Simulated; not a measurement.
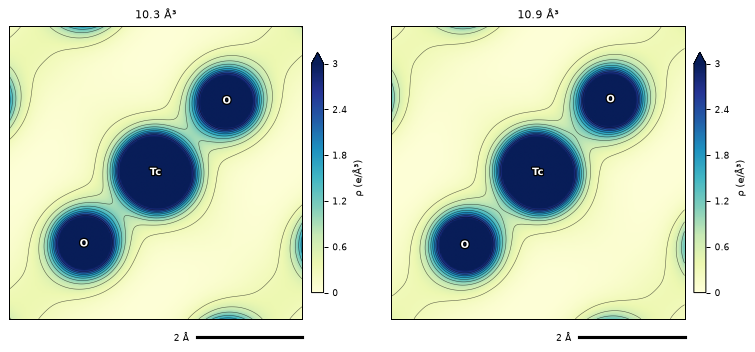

TcO2. The valence charge density (pseudo) of cells scaled evenly to different volumes (given per atom above each panel), on the (001) plane of each (indices in the axes of the cell below), at one length scale and on one colour scale.

A structure from a database of computed crystals, not necessarily the ambient phase.

All numbers below come from Kohn-Sham DFT of a periodic cell, PBE, built-in PAW.

The largest cell:

```xyz
6
Lattice="4.8582 0.0000 0.0000 0.0000 4.8582 0.0000 0.0000 0.0000 2.7761" Properties=species:S:1:pos:R:3 pbc="T T T"
Tc    0.0000    0.0000    1.3881
Tc    2.4291    2.4291    0.0000
O     1.0482    1.0482    0.0000
O     1.3809    3.4773    1.3881
O     3.8100    3.8100    0.0000
O     3.4773    1.3809    1.3881
```

| volume (Å³/atom) | Tc–O contact in the plane (Å) | ρ at its midpoint (e/Å³) | pressure (GPa) | 
| --- | --- | --- | --- |
| 10.29 | 1.915 | 0.986 | 12.9 | 
| 10.71 | 1.940 | ? | ? | 
| 10.92 | 1.953 | 0.896 | −4.5 | 

Estimate the missing row, and compare with the calculation.

Answer. Over the known rows ln ρ falls by 2.52 per Å of Tc–O distance (the line through the two), which gives 0.926 e/Å³ at 1.940 Å; the calculation gives 0.925 e/Å³. For the pressure, a straight line in volume between the neighbouring rows gives 1.3 GPa; the calculation gives 0.7, lower because pressure rises ever faster on compression.

Cost: 3 timed runs behind this (PBE single point; inputs of 6 atoms) took 3 to 3.4 s of wall time each, on 2 threads of Intel Xeon Platinum 8581C (Emerald Rapids). Launch command: `dft run input.yaml --threads 2 --pin off --max-ram 5120MiB --backend cpu --events-out ev --progress --plain --runs-dir out`. The hosts were shared, so the times are rough. The program was a development build.
